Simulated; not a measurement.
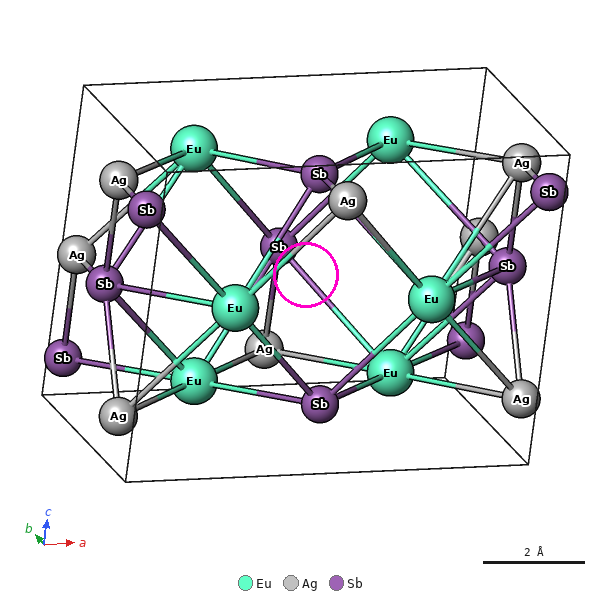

Shown here is a ball-and-stick view of the crystal, taken slightly off an axis. The edges of the supercell are marked. The host is EuAgSb, in a cell of 18 sites, and the cell is neutral. A ring marks the defect's site.

Question: Identify the point defect.

Answer: A silver vacancy. Around the empty site lie three Sb at about 2.7 Å.

The atoms were relaxed in the host's cell with the program, DFT PBE, scalar-relativistic, plane waves, PAW.

The PBE relaxation behind this (17 atoms in its input) took 9.6 min on 8 threads of Arm Neoverse V1, with a peak memory of 4.8 GiB. The machine was shared, and the program was a development build.
